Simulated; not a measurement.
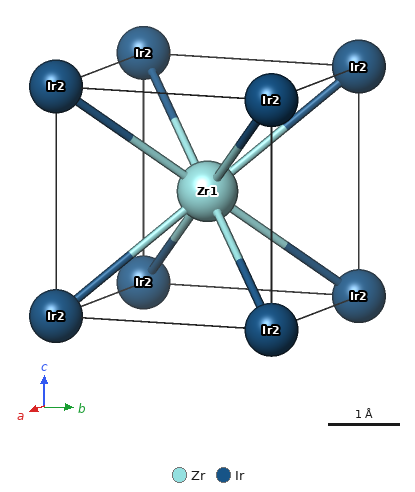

The input geometry (ball-and-stick view of the cell of the calculation, seen slightly off an axis; atoms are numbered from 1 in the order of the input).

Single-point calculation, with input and output: ZrIr

- system: ZrIr (Pm-3m, 2 atoms in the cell)
- method: DFT LDA, scalar-relativistic, plane waves, PAW, no spin polarisation

The structure derives from an entry of the Crystallography Open Database. It belongs to a series of runs on one base structure; here: input drawn at random. Figures and captions count atoms from 1; the log counts them from 0 in places.

The input
```yaml
crystal:
  lattice:
    - [3.318, 0.0, 0.0]
    - [0.0, 3.318, 0.0]
    - [0.0, 0.0, 3.318]
  atoms:
    - { symbol: Zr, position: [0.5, 0.5, 0.5] }
    - { symbol: Ir, position: [0.0, 0.0, 0.0] }
basis:
  ecutwfc: 420
kpoints:
  mp_grid: { grid: [4, 4, 4] }
hamiltonian:
  xc: lda
scf:
  occupations: { method: gaussian, width: 0.1 }
output:
  forces: true
  stress: true
  eigenvalues: true
```

Command:
```bash
dft run input.yaml --threads 1 --pin off --max-ram 1331MiB --backend cpu --events-out ev --progress --plain --runs-dir out
```

The program's output
```
Engine: dft, x86_64-unknown-linux-gnu
Pseudopotentials: kind: paw
Pseudopotential: Zr, paw, valence charge 12, recommended cutoff 420 eV (normal), Zr.paw
Pseudopotential: Ir, paw, valence charge 17, recommended cutoff 420 eV (normal), Ir.paw
Functional definition: SPW92
  exchange = slater_x
  correlation = pw_c
Crystal: 2 atoms, lattice volume = 36.528 Å³
Basis set: ecut = 420 eV, 739 PW (Γ)
Bands: 19, of which v1, the nominal top of the filled ones, is band 15 counted from 1 (14 counted from 0)
Symmetry: 48 space group operations
Space group: Pm-3m (ITA 221), of the structure as read, at distance tolerance 3.3e-5 Å
k-points: 10 of 64
Non-local potential: Zr, projectors of the file, l = 0: 3, l = 1: 2, l = 2: 2, l = 3: 2
Non-local potential: Ir, projectors of the file, l = 0: 3, l = 1: 2, l = 2: 2, l = 3: 1
PAW form: soft (Blöchl's): semilocal exchange-correlation on the pseudo side does not see the compensation charge
PAW frozen core: Zr, regenerated for the run's functional, and the local potential with it (the file was generated under x = pbe(κ = 0.804, μ = 0.2195149727645171), c = pbe(β = 0.06672455060314922))
PAW frozen core: Ir, regenerated for the run's functional, and the local potential with it (the file was generated under x = pbe(κ = 0.804, μ = 0.2195149727645171), c = pbe(β = 0.06672455060314922))
PAW one-centre angular grid: Zr, 590 points (default); XC on 64 Gauss nodes
PAW one-centre angular grid: Ir, 590 points (default); XC on 64 Gauss nodes
Initial density: superposition of atomic densities (neutral atoms: chi_scale 0, normalization atom), corrected by the library's trained network
Initial wavefunctions: pseudopotential atomic-orbital guess
Functional: x = slater, c = lda
SCF iter   1: F=—  HF=-15742.275703 eV  |F-HF|=—  |Δ(HF+E_count)|=         —  Δρ=9.15e-3  dr2=2.78e-2  ethr=1.77e-3  ⟨swp⟩=4.3  Hψ=753  notcnv=0
preconditioner: auto → none  [metal: Δε(μ)=0.085 eV  Ē_g=5.445 eV  σ=0.100 eV  W_gap=0.45  n_scr=6 (ndim 8)  ℏωp=22.2 eV  f_vac=0.000  D(μ)=3.15/eV (n_scr^D=32)  sad-step TF]
SCF iter   2: F=—  HF=-15742.274319 eV  |F-HF|=—  |Δ(HF+E_count)|=   1.38e-3  Δρ=5.80e-3  dr2=1.56e-2  ethr=9.57e-5  ⟨swp⟩=1.0  Hψ=270  notcnv=0
SCF iter   3: F=—  HF=-15742.271774 eV  |F-HF|=—  |Δ(HF+E_count)|=   2.54e-3  Δρ=7.90e-4  dr2=1.42e-4  ethr=5.38e-5  ⟨swp⟩=1.9  Hψ=204  notcnv=0
SCF iter   4: F=—  HF=-15742.271760 eV  |F-HF|=—  |Δ(HF+E_count)|=   1.48e-5  Δρ=1.33e-4  dr2=6.51e-6  ethr=4.91e-7  ⟨swp⟩=2.0  Hψ=223  notcnv=0
SCF iter   5: F=—  HF=-15742.271762 eV  |F-HF|=—  |Δ(HF+E_count)|=   2.69e-6  Δρ=3.01e-5  dr2=1.79e-7  ethr=2.24e-8  ⟨swp⟩=2.3  Hψ=308  notcnv=0
SCF iter   6: F=-15742.271762 eV  HF=-15742.271762 eV  |F-HF|=1.96e-10  |Δ(HF+E_count)|=   1.10e-8  Δρ=3.47e-6  dr2=1.95e-9  ethr=3.45e-10  ⟨swp⟩=5.5  Hψ=680  notcnv=0
SCF 1 converged in 6 iterations: F = -15742.271762 eV  dr2 = 1.95e-9
  greatest PAW one-centre occupation: 1.000 electrons in one spin orbital (limit 2), on the Ir atom at site 1 (counted from 0), in its partial waves of l = 0
```

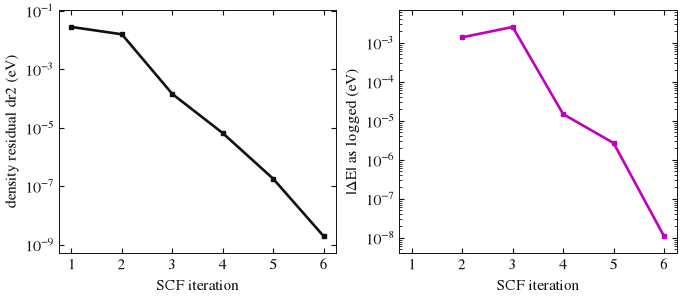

Convergence of the self-consistent field: density residual dr2 and size of the energy change against the SCF iteration. The residual falls at every step.

```
SCF converged after 6 iterations
Free energy (F): -15742.271762 eV
Harris-Foulkes:  -15742.271762 eV  (|F-HF|=1.96e-10)
Internal energy: -15742.255875 eV  (E = F + TS)
E sigma→0 (E₀):  -15742.263819 eV
Entropy (-TS):   -0.015887 eV (-7.944 meV/atom)
Fermi energy:    18.397259 eV
--- Per-component energies (eV) ---
  E_band       = -239.920718
  E_kinetic    = 956.103873
  E_local      = -1968.446959  (includes V_loc(G=0)·N_el)
  E_nonlocal   = 163.938918
  E_hartree    = 710.435804
  E_xc         = -426.793281
  E_vxc        = -490.337368  (∫ρ·V_xc dr)
  E_paw        = -11802.432431  (= ΣΔE_a)
  E_vpaw       = -322.049993  (= ΣTr[D̂ρ^β])
  E_aug_tail   = 0.000067  (compensation charges beyond the density's cutoff)
  E_ewald      = -3375.843869
  E_core_change = 0.782003  (= ΣΔE_core)
  E_smearing   = -0.015887  (= −TS)
  E_closure    = -0.000000  (closes the sum)
  Σ components = -15742.271762   (vs F -15742.271762, Δ=0.00e0)
--- Forces (eV/Å), atoms counted from 1 ---
  atom   1  Zr     0.00000000    -0.00000000    -0.00000000
  atom   2  Ir    -0.00000000     0.00000000     0.00000000
  max |Σ_I F_I| component: 9.99e-30 eV/Å
--- Stress (GPa, compression-positive) ---
      -10.867336       0.000000       0.000000
        0.000000     -10.867336       0.000000
        0.000000       0.000000     -10.867336
  P = ⅓ Tr σ = -10.8673 GPa (-108.673 kbar)
--- Band table (eV; the first three rows and the last of 10) ---
  k-point 0: bands = ["-73.4238", "-30.5459", "-30.2207", "-30.2207", "-30.2207", "-8.4378", "-8.4378", "-8.4378", "10.6107", "13.4642", "13.4642", "16.4118", "16.4118", "16.4118", "20.0314", "20.0314", "22.9409", "22.9409", "22.9409"]
  k-point 1: bands = ["-73.4233", "-30.5960", "-30.2184", "-30.2184", "-30.1744", "-8.6565", "-8.4289", "-8.4289", "11.7979", "14.0068", "14.2593", "16.3203", "16.3203", "16.7182", "18.8403", "20.1646", "20.5993", "20.5993", "22.2509"]
  k-point 2: bands = ["-73.4227", "-30.6384", "-30.2162", "-30.2162", "-30.1356", "-8.8668", "-8.4199", "-8.4199", "13.7199", "14.8977", "14.9265", "16.2997", "16.2997", "17.0965", "17.3865", "18.6118", "19.2662", "19.2662", "21.5206"]
  k-point 9: bands = ["-73.4206", "-30.4504", "-30.2574", "-30.2574", "-30.2574", "-8.7641", "-8.7641", "-8.7641", "15.2742", "15.2742", "15.2742", "16.3262", "16.3262", "16.3262", "18.1740", "18.1740", "21.4363", "23.1832", "23.1832"]
```

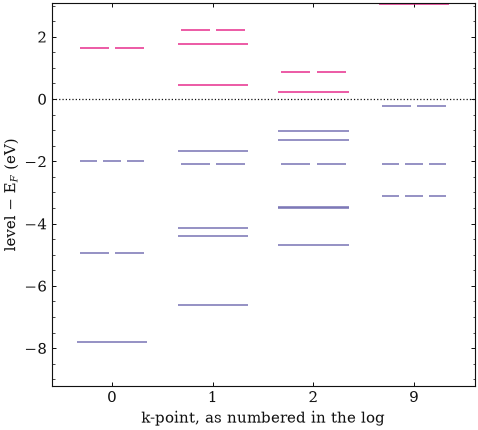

Kohn–Sham levels near the Fermi level (dotted) at the few k-points that the log prints; levels within 0.02 eV of each other stand side by side. The system is metallic on the full mesh.

Summary

| quantity | value |
| --- | --- |
| outcome | converged |
| space group (tolerance 0.01 Å) | Pm-3m (221) |
| electrons treated | 29 |
| free energy | −15742.2718 eV |
| Fermi energy | 18.397 eV |
| gap on the k-point mesh | none (metallic) |
| pressure | −10.87 GPa |
| largest force (length of the vector) | under 0.001 eV/Å |
| hardware | 1 thread of an x86-64 CPU, shared host |
| wall time | 3 s |
| peak memory | 0.3 GiB |

Remarks

Spin–orbit coupling is left out, which matters for Ir. The cell is under a tension of 10.9 GPa at this level, so it is not at its equilibrium volume.
